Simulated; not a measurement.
# Na$_{2}$Se: geometry relaxation

The run: geometry relaxation of Na$_{2}$Se (Fm-3m, 3 atoms in the cell). Method and program: DFT PBEsol, scalar-relativistic, plane waves, PAW, no spin polarisation.

The structure was made by swapping elements on the sites of another compound; it need not be a known phase. It belongs to a series of runs on one base structure; here: Te -> Se on all its sites, cell and atoms relaxed. Figures and captions count atoms from 1; the log counts them from 0 in places.

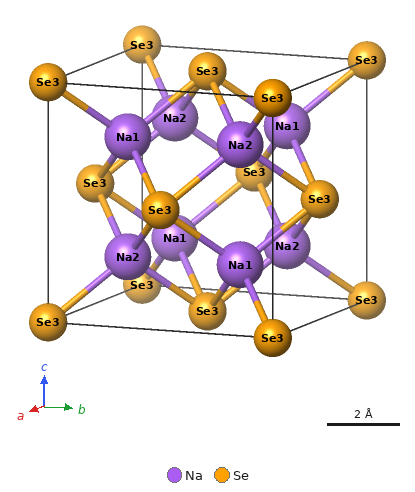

**Figure 1.** The structure as given in the input (ball-and-stick view of the cell 4 times as large as that of the calculation, set on its symmetry axes, seen slightly off an axis; atoms are numbered from 1 in the order of the input). An atom can appear more than once, as a periodic image. Near neighbours in the periodic cell (some may lie outside the picture): Na has 4 Se at 2.93 Å; Se has 8 Na at 2.93 Å.

**Results in brief**

- outcome: converged
- space group (tolerance 0.01 Å): Fm-3m (225)
- electrons treated: 34
- free energy: −8379.0769 eV
- Fermi energy: 3.709 eV
- gap on the k-point mesh: 2.00 eV
- pressure: 0.00 GPa
- final volume: 77.63 Å³
- largest force (length of the vector) at the end: under 0.001 eV/Å
- final cell: a = 4.788 Å, b = 4.788 Å, c = 4.788 Å, α = 60.00°, β = 60.00°, γ = 60.00°
- hardware: 1 thread of Arm Neoverse V1, 24 GiB of memory available, shared host
- wall time: 6.6 s
- peak memory: 0.36 GiB

**The input**
```yaml
crystal:
  lattice:
    - [0.0, 3.3858194168, 3.3858194168]
    - [3.3858194168, 0.0, 3.3858194168]
    - [3.3858194168, 3.3858194168, 0.0]
  atoms:
    - { symbol: Na, position: [0.25, 0.25, 0.25] }
    - { symbol: Na, position: [0.75, 0.75, 0.75] }
    - { symbol: Se, position: [0.0, 0.0, 0.0] }
basis:
  ecutwfc: 420
kpoints:
  mp_grid: { grid: [8, 8, 8] }
hamiltonian:
  xc: pbesol
scf:
  occupations: { method: gaussian, width: 0.02 }
output:
  forces: true
  stress: true
  eigenvalues: true
relax:
  adjacent_minimum: "off"
  f_tol: 0.01
  max_steps: 60
  cell: { stress_tol: 0.1 }
```

Launch command:
```bash
dft run input.yaml --threads 1 --pin off --max-ram 2560MiB --backend cpu --events-out ev --progress --plain --runs-dir out
```

**The program's output**
```
Engine: dft, aarch64-unknown-linux-gnu
Pseudopotentials: kind: paw
Pseudopotential: Na, paw, valence charge 9, recommended cutoff 420 eV (normal), Na.paw
Pseudopotential: Se, paw, valence charge 16, recommended cutoff 420 eV (normal), Se.paw
Functional definition: PBEsol
  exchange = pbesol_x
  correlation = pbesol_c
Crystal: 3 atoms, lattice volume = 77.629 Å³
Basis set: ecut = 420 eV, 1471 PW (Γ), exchange–correlation on 72×72×72 points (8 copies of the dense FFT grid, shifted against one another)
Bands: 21, of which v1, the nominal top of the filled ones, is band 17 counted from 1 (16 counted from 0)
Symmetry: 48 space group operations
Space group: Fm-3m (ITA 225), of the structure as read, at distance tolerance 4.3e-5 Å
k-points: 29 of 512
Non-local potential: Na, projectors of the file, l = 0: 3, l = 1: 2, l = 2: 1
Non-local potential: Se, projectors of the file, l = 0: 2, l = 1: 2, l = 2: 3, l = 3: 1
PAW form: soft (Blöchl's): semilocal exchange-correlation on the pseudo side does not see the compensation charge
PAW frozen core: Na, regenerated for the run's functional, and the local potential with it (the file was generated under x = pbe(κ = 0.804, μ = 0.2195149727645171), c = pbe(β = 0.06672455060314922))
PAW frozen core: Se, regenerated for the run's functional, and the local potential with it (the file was generated under x = pbe(κ = 0.804, μ = 0.2195149727645171), c = pbe(β = 0.06672455060314922))
PAW one-centre angular grid: Na, 110 points (default); XC on 64 Gauss nodes
PAW one-centre angular grid: Se, 590 points (default); XC on 64 Gauss nodes
Initial density: superposition of atomic densities (neutral atoms: chi_scale 0, normalization atom), corrected by the library's trained network
Initial wavefunctions: pseudopotential atomic-orbital guess
Functional: x = pbesol(κ = 0.804, μ = 0.12345679012345678), c = pbesol(β = 0.046)
SCF iter   1: F=—  HF=-8379.080928 eV  |F-HF|=—  |Δ(HF+E_count)|=         —  Δρ=2.47e-3  dr2=4.91e-3  ethr=1.77e-3  ⟨swp⟩=6.0  Hψ=2570  notcnv=0
preconditioner: auto → none  [insulator: Δε(μ)=1.963 eV  Ē_g=9.210 eV  σ=0.020 eV  W_gap=1.00  n_scr=14 (ndim 8)  ℏωp=11.9 eV  f_vac=0.177  D(μ)=0.00/eV (n_scr^D=0)  ε∞_Penn≈2.7]
SCF iter   2: F=—  HF=-8379.076931 eV  |F-HF|=—  |Δ(HF+E_count)|=   4.00e-3  Δρ=7.78e-4  dr2=6.03e-4  ethr=1.45e-5  ⟨swp⟩=2.2  Hψ=1448  notcnv=0
SCF iter   3: F=—  HF=-8379.076908 eV  |F-HF|=—  |Δ(HF+E_count)|=   2.23e-5  Δρ=3.30e-4  dr2=7.43e-5  ethr=1.77e-6  ⟨swp⟩=2.0  Hψ=831  notcnv=0
SCF iter   4: F=—  HF=-8379.076874 eV  |F-HF|=—  |Δ(HF+E_count)|=   3.38e-5  Δρ=1.15e-4  dr2=2.56e-5  ethr=2.18e-7  ⟨swp⟩=2.0  Hψ=1044  notcnv=0
SCF iter   5: F=—  HF=-8379.076870 eV  |F-HF|=—  |Δ(HF+E_count)|=   4.57e-6  Δρ=6.24e-5  dr2=8.28e-6  ethr=7.54e-8  ⟨swp⟩=2.5  Hψ=874  notcnv=0
SCF iter   6: F=—  HF=-8379.076868 eV  |F-HF|=—  |Δ(HF+E_count)|=   1.62e-6  Δρ=2.28e-5  dr2=1.13e-6  ethr=2.44e-8  ⟨swp⟩=2.0  Hψ=694  notcnv=0
SCF iter   7: F=-8379.076868 eV  HF=-8379.076868 eV  |F-HF|=3.27e-9  |Δ(HF+E_count)|=   2.98e-7  Δρ=1.89e-6  dr2=7.80e-9  ethr=2.94e-10  ⟨swp⟩=3.0  Hψ=2143  notcnv=0
SCF 1 converged in 7 iterations: F = -8379.076868 eV  dr2 = 7.80e-9
  greatest PAW one-centre occupation: 1.000 electrons in one spin orbital (limit 2), on the Se atom at site 2 (counted from 0), in its partial waves of l = 2
relax step   1: F+E_penalty+E_count = -8379.07686796 eV  Δ(F+E_penalty+E_count) = +0.000e0 eV  max|allowed force component| = 7.710e-18 eV/Å  Δτ_max = 0.0000 Å  P = +0.005 GPa  Ω = 77.629 Å³  (7 SCF iters, dr2 threshold 1.00e-7 eV, accepted)
Initial density: handed on by an earlier stage of this run
Initial wavefunctions: pseudopotential atomic-orbital guess (no wavefunctions were taken with the density)
iter 1 solved again at ethr=1.44e-6 eV; its pass at ethr=3.10e-3 eV (dr2=4.88e-4 eV) is discarded
SCF iter   1: F=—  HF=-8379.076881 eV  |F-HF|=—  |Δ(HF+E_count)|=         —  Δρ=2.81e-6  dr2=1.12e-8  ethr=1.44e-6  ⟨swp⟩=2.0  Hψ=3940  notcnv=0
eigensolver tolerance schedule: the retry pair's looser diagonalisation over-reported the residual by 43666.51 of it (diagonalisation noise at an unbounded share of the residual, at the tolerance the schedule requests for it); recorded, not acted on — ethr = c·dr2/N_el stays at c = 1.0e-1
preconditioner: auto → none  [insulator: Δε(μ)=1.999 eV  Ē_g=9.246 eV  σ=0.020 eV  W_gap=1.00  n_scr=14 (ndim 8)  ℏωp=11.9 eV  f_vac=0.166  D(μ)=0.00/eV (n_scr^D=0)  ε∞_Penn≈2.7]
SCF iter   2: F=—  HF=-8379.076868 eV  |F-HF|=—  |Δ(HF+E_count)|=   1.26e-5  Δρ=2.39e-6  dr2=2.95e-9  ethr=3.29e-11  ⟨swp⟩=3.1  Hψ=1240  notcnv=0
SCF iter   3: F=—  HF=-8379.076868 eV  |F-HF|=—  |Δ(HF+E_count)|=  5.71e-10  Δρ=1.24e-6  dr2=7.05e-10  ethr=8.68e-12  ⟨swp⟩=2.7  Hψ=905  notcnv=0
SCF iter   4: F=-8379.076868 eV  HF=-8379.076868 eV  |F-HF|=9.82e-11  |Δ(HF+E_count)|=  2.75e-10  Δρ=5.09e-7  dr2=9.74e-11  ethr=1.00e-12  ⟨swp⟩=3.0  Hψ=2365  notcnv=0
SCF 2 converged in 4 iterations: F = -8379.076868 eV  dr2 = 9.74e-11
relax step   2: F+E_penalty+E_count = -8379.07686797 eV  Δ(F+E_penalty+E_count) = -2.061e-9 eV  max|allowed force component| = 4.626e-18 eV/Å  Δτ_max = 0.0000 Å  P = +0.005 GPa  Ω = 77.629 Å³  stress off target by 4.90e-3 GPa  SCF on the basis re-selected at this cell (its energy is not comparable with the rows above)  (4 SCF iters)
```

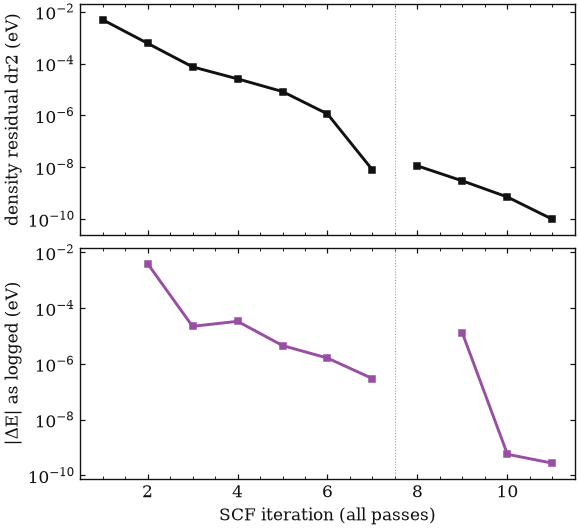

**Figure 2.** Convergence of the self-consistent field: density residual dr2 and size of the energy change against the SCF iteration. The dotted lines part the SCF passes of the relaxation: geometry steps, rejected trials and re-solves on a re-selected basis. The passes take 7 and 4 iterations.

```
basis re-selected at this cell: Δ(F+E_penalty+E_count) = -2.061e-9 eV, ΔP = -0.000 GPa vs the last step (what re-selecting the basis moved, of the pressure what is left beyond the Pulay correction that the steps carried, after the strain that the cell walked since its last selection, with what the two solves' SCF thresholds leave and, on support functions, any second-order correction that the steps lacked; it is no measure of the basis error at this ecutwfc). This SCF's stress stands 4.90e-3 GPa from its target on what of the cell is left free (relax.cell.stress_tol is 1.00e-1 GPa) and its largest allowed force component is 4.63e-18 eV/Å (relax.f_tol is 1.00e-2 eV/Å): within both
SCF converged after 4 iterations
Free energy (F): -8379.076868 eV
Harris-Foulkes:  -8379.076868 eV  (|F-HF|=9.82e-11)
Internal energy: -8379.076868 eV  (E = F + TS)
E sigma→0 (E₀):  -8379.076868 eV
Fermi energy:    3.708737 eV
--- Per-component energies (eV) ---
  E_band       = -854.004367
  E_kinetic    = 361.773497
  E_local      = -5421.049401  (includes V_loc(G=0)·N_el)
  E_nonlocal   = -361.314498
  E_hartree    = 2312.362950
  E_xc         = -181.132304
  E_vxc        = -198.761172  (∫ρ·V_xc dr)
  E_paw        = -2374.357286  (= ΣΔE_a)
  E_vpaw       = 140.621358  (= ΣTr[D̂ρ^β])
  E_aug_tail   = -0.000640  (compensation charges beyond the density's cutoff)
  E_ewald      = -2716.477023
  E_core_change = 1.117838  (= ΣΔE_core)
  E_smearing   = -0.000000  (= −TS)
  E_closure    = -0.000000  (closes the sum)
  Σ components = -8379.076868   (vs F -8379.076868, Δ=0.00e0)
--- Forces (eV/Å), atoms counted from 1 ---
  atom   1  Na     0.00000000    -0.00000000    -0.00000000
  atom   2  Na     0.00000000     0.00000000    -0.00000000
  atom   3  Se    -0.00000000     0.00000000     0.00000000
  max |Σ_I F_I| component: 1.04e-17 eV/Å
--- Stress (GPa, compression-positive) ---
        0.004901      -0.000000      -0.000000
        0.000000       0.004901       0.000000
       -0.000000       0.000000       0.004901
  P = ⅓ Tr σ = 0.0049 GPa (0.049 kbar)
--- Band table (eV; the first three rows and the last of 29) ---
  k-point 0: bands = ["-47.5296", "-47.5219", "-42.4856", "-42.4856", "-42.4856", "-42.4829", "-42.4829", "-19.6360", "-19.6360", "-19.6360", "-19.5959", "-19.5959", "-19.5959", "-7.9053", "2.7092", "2.7092", "2.7092", "4.7081", "9.7397", "9.7397", "9.7397"]
  k-point 1: bands = ["-47.5293", "-47.5222", "-42.4856", "-42.4856", "-42.4856", "-42.4829", "-42.4829", "-19.6350", "-19.6346", "-19.6346", "-19.5982", "-19.5975", "-19.5975", "-7.8761", "2.2706", "2.6840", "2.6840", "5.2412", "9.5448", "9.8442", "9.8442"]
  k-point 2: bands = ["-47.5284", "-47.5230", "-42.4856", "-42.4856", "-42.4856", "-42.4829", "-42.4829", "-19.6322", "-19.6305", "-19.6305", "-19.6043", "-19.6021", "-19.6021", "-7.8041", "1.5893", "2.6257", "2.6257", "6.1124", "9.2124", "9.7146", "9.7146"]
  k-point 28: bands = ["-47.5257", "-47.5257", "-42.4856", "-42.4856", "-42.4856", "-42.4829", "-42.4829", "-19.6520", "-19.6478", "-19.6174", "-19.6174", "-19.5883", "-19.5878", "-7.6320", "1.5730", "1.5730", "2.0365", "7.1622", "9.2523", "9.4715", "9.4715"]
--- Relaxed structure (1 steps of the walk, 1 accepted, 1 SCFs on fresh bases) ---
  F+E_penalty+E_count = -8379.07686797 eV   max|allowed force component| = 4.626e-18 eV/Å   (the final SCF, on the basis selected at the relaxed cell)
  cell:  # Å, volume = 77.6285 Å³
    - [0.0, 3.3858194168, 3.3858194168]
    - [3.3858194168, 0.0, 3.3858194168]
    - [3.3858194168, 3.3858194168, 0.0]
  atoms:
    - { symbol: Na, position: [0.25, 0.25, 0.25] }
    - { symbol: Na, position: [0.75, 0.75, 0.75] }
    - { symbol: Se, position: [0.0, 0.0, 0.0] }
```

**Trajectory as extended XYZ (Å, eV, eV/Å), 2 frames, from step=1 to step=2**
```
3
Lattice="0.0000 3.3858 3.3858 3.3858 0.0000 3.3858 3.3858 3.3858 0.0000" Properties=species:S:1:pos:R:3:forces:R:3 step=1 energy=-8379.07687 pressure_GPa=0.00
Na    1.6929    1.6929    1.6929    0.0000   0.0000   0.0000
Na    5.0787    5.0787    5.0787    0.0000   0.0000   0.0000
Se    0.0000    0.0000    0.0000    0.0000   0.0000   0.0000
3
Lattice="0.0000 3.3858 3.3858 3.3858 0.0000 3.3858 3.3858 3.3858 0.0000" Properties=species:S:1:pos:R:3:forces:R:3 step=2 energy=-8379.07687 pressure_GPa=0.00
Na    1.6929    1.6929    1.6929    0.0000   0.0000   0.0000
Na    5.0787    5.0787    5.0787    0.0000   0.0000   0.0000
Se    0.0000    0.0000    0.0000    0.0000   0.0000   0.0000
```

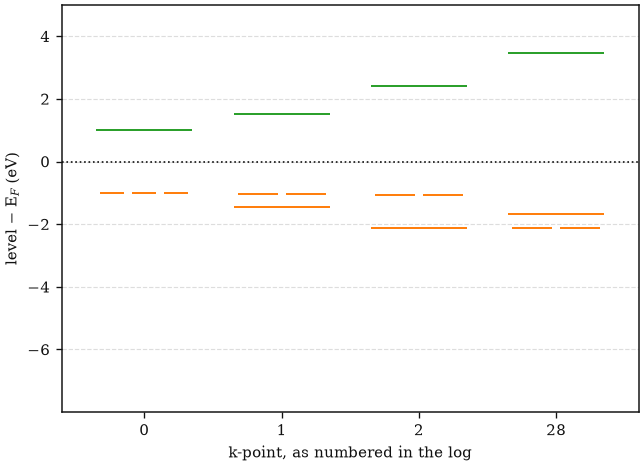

**Figure 3.** Kohn–Sham levels near the Fermi level (dotted) at the few k-points that the log prints; levels within 0.02 eV of each other stand side by side. Among these points the highest filled and lowest empty levels are 2.00 eV apart, which is the gap on the mesh.
